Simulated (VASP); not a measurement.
# KFeF3: 7 runs along one coordinate

System: KFeF3 (Pm-3m, 5 atoms in the cell).
Method: Kohn-Sham DFT of a periodic cell, PBE, VASP PAW PBE potentials, recommended, spin-polarised (VASP 6.6.1).

The 7 runs differ only in the geometry, by an even scaling of the cell at fixed fractional positions. The structure derives from an entry of the Crystallography Open Database.

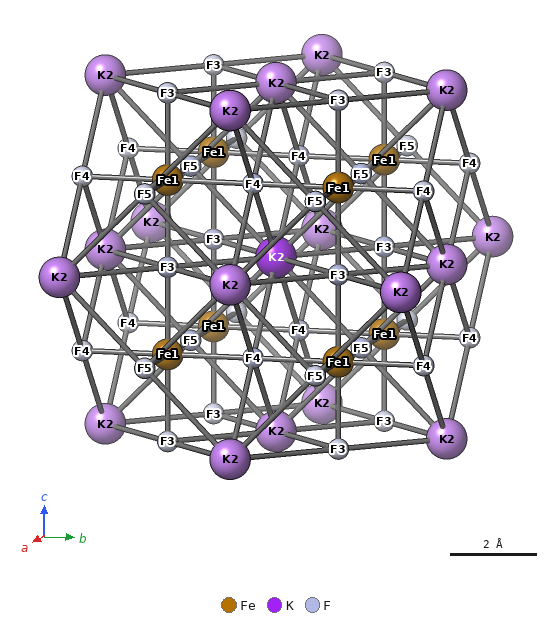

Figure 1. The structure of run 4 (ball-and-stick view of the cell of the calculation, seen slightly off an axis; neighbours outside the cell are drawn fainter; atoms are numbered from 1 in the order of the input).

**INCAR of run 4**
```
SYSTEM = KFeF3
ALGO = Normal ; EDIFF = 1E-7
ENCUT = 520 ; GGA = PE
ISIF = 2 ; ISMEAR = -1
ISPIN = 2 ; LASPH = .TRUE.
LCHARG = .FALSE. ; LMAXMIX = 4
LORBIT = 11 ; LREAL = .FALSE.
LWAVE = .FALSE. ; MAGMOM = 3 0 0 0 0
NBANDS = 31 ; NELM = 100
PREC = Accurate ; SIGMA = 0.05
```

**KPOINTS of run 4**
```
k-points
0
G
  7 7 7
  0 0 0
```

**POSCAR of run 4**
```
KFeF3
1.0
    4.1198000000      0.0000000000      0.0000000000
    0.0000000000      4.1198000000      0.0000000000
    0.0000000000      0.0000000000      4.1198000000
Fe K F
1 1 3
Direct
    0.0000000000      0.0000000000      0.0000000000
    0.5000000000      0.5000000000      0.5000000000
    0.0000000000      0.0000000000      0.5000000000
    0.0000000000      0.5000000000      0.0000000000
    0.5000000000      0.0000000000      0.0000000000
```

Command:
```bash
cat potpaw_PBE.64/Fe/POTCAR potpaw_PBE.64/K_sv/POTCAR potpaw_PBE.64/F/POTCAR > POTCAR
mpirun -np 1 vasp_std > vasp.out
```

Lattice vectors (Å) and fractional positions of run 4:
```
   4.119800    0.000000    0.000000
   0.000000    4.119800    0.000000
   0.000000    0.000000    4.119800
Fe  0.000000  0.000000  0.000000
K   0.500000  0.500000  0.500000
F   0.000000  0.000000  0.500000
F   0.000000  0.500000  0.000000
F   0.500000  0.000000  0.000000
```

Run 3 has the same physical settings and fractional positions; its lattice vectors (Å) are:
```
   4.092150    0.000000    0.000000
   0.000000    4.092150    0.000000
   0.000000    0.000000    4.092150
```

**Results, with one run withheld**

| run | volume per atom (Å³) | free energy per atom, from the lowest run given (meV) | pressure (GPa) |
| --- | --- | --- | --- |
| 1 | 13.146 | 30.21 | 7.82 |
| 2 | 13.425 | 17.91 | 5.71 |
| 3 | 13.705 | ? | ? |
| 4 | 13.985 | 3.31 | 2.14 |
| 5 | 14.265 | 0.41 | 0.63 |
| 6 | 14.544 | 0.00 | −0.72 |
| 7 | 14.824 | 1.80 | −1.92 |

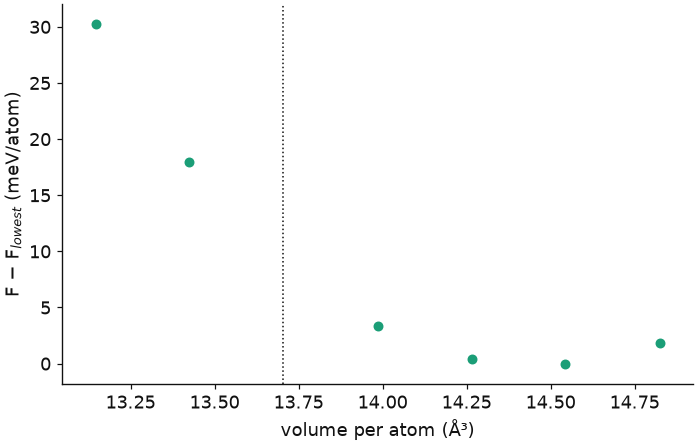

Figure 2. Free energy per atom of the runs given; the dotted line marks run 3.

Estimate the energy of run 3 from the others.

A cubic polynomial in V^(−2/3) (the Birch–Murnaghan form), fitted to the 6 runs given, misses them by at most 0.01 meV per atom. With x = V^(−2/3) − 0.17207 Å⁻², it reads F = 2.9532 + 1751.9 x + 2.5078e+05 x² + 5.6588e+05 x³ (meV per atom). At run 3 it gives 9.04 meV per atom, and the run itself gives 9.05. The slope of the fit gives a pressure −dF/dV of 4.14 GPa there, and the run prints 3.83 GPa. The two needn't agree exactly: the fit is approximate, and the printed stress carries an error of its own. The fit has its minimum at 14.453 Å³ per atom, where V d²F/dV² gives 68.5 GPa: the bulk modulus at this level, since symmetry fixes the shape and the positions.

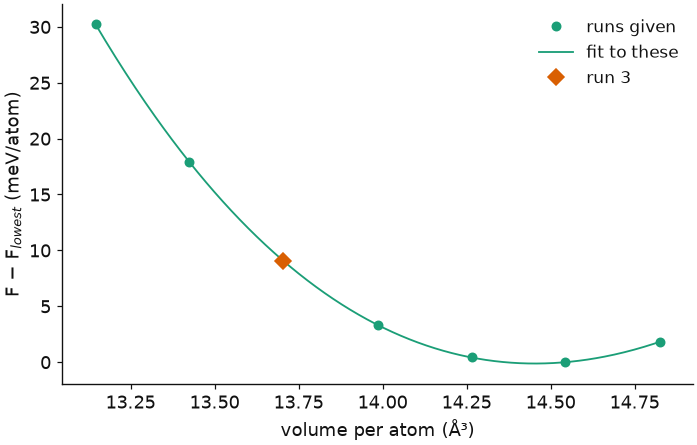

Figure 3. The fit and the withheld run.

**OSZICAR and lines of OUTCAR (run 3)**
```
N       E                     dE             d eps       ncg     rms          rms(c)
DAV:   1     0.377187869107E+03    0.37719E+03   -0.18816E+04  2480   0.127E+03
DAV:   2     0.517075571404E+01   -0.37202E+03   -0.34689E+03  2698   0.365E+02
DAV:   3    -0.273255412387E+02   -0.32496E+02   -0.31984E+02  3066   0.118E+02
DAV:   4    -0.289241068798E+02   -0.15986E+01   -0.15880E+01  4023   0.196E+01
DAV:   5    -0.289364999366E+02   -0.12393E-01   -0.12390E-01  3020   0.149E+00    0.187E+01
DAV:   6    -0.263612798124E+02    0.25752E+01   -0.16210E+01  3257   0.360E+01    0.187E+01
DAV:   7    -0.262580322616E+02    0.10325E+00   -0.11915E+00  3343   0.124E+01    0.101E+01
DAV:   8    -0.262314949510E+02    0.26537E-01   -0.10247E-01  3469   0.251E+00    0.569E+00
DAV:   9    -0.262176823631E+02    0.13813E-01   -0.26114E-02  3089   0.138E+00    0.501E-01
DAV:  10    -0.262185402963E+02   -0.85793E-03   -0.50063E-03  3508   0.694E-01    0.134E-01
DAV:  11    -0.262187251039E+02   -0.18481E-03   -0.43659E-04  3229   0.198E-01    0.752E-02
DAV:  12    -0.262188597525E+02   -0.13465E-03   -0.97255E-05  2720   0.790E-02    0.490E-02
DAV:  13    -0.262188757862E+02   -0.16034E-04   -0.19367E-05  3338   0.458E-02    0.188E-02
DAV:  14    -0.262188781097E+02   -0.23235E-05   -0.59095E-06  2819   0.158E-02    0.615E-03
DAV:  15    -0.262188782687E+02   -0.15904E-06   -0.46381E-07  2976   0.509E-03    0.204E-03
DAV:  16    -0.262188782971E+02   -0.28318E-07   -0.60344E-08  2072   0.190E-03
   1 F= -.26218878E+02 E0= -.26201452E+02  d E =-.348527E-01  mag=     4.0000
[... from OUTCAR:]
  free energy    TOTEN  =       -26.21887830 eV
  energy without entropy =      -26.18402564  energy(sigma->0) =      -26.20145197
 E-fermi :   3.1481     XC(G=0):  -9.7163     alpha+bet : -8.7563
  free  energy   TOTEN  =       -26.2188782971 eV
  energy  without entropy=      -26.1840256431  energy(sigma->0) =      -26.20145197
```

Wall-clock times with 5 atoms in the input: PBE equation of state (6 runs), 2.6 to 3.4 min each; PBE single point, 2.8 min. They ran on one MPI rank of AMD EPYC 7571. Each time covers all that its run computed. The hosts were shared, so the times are rough.
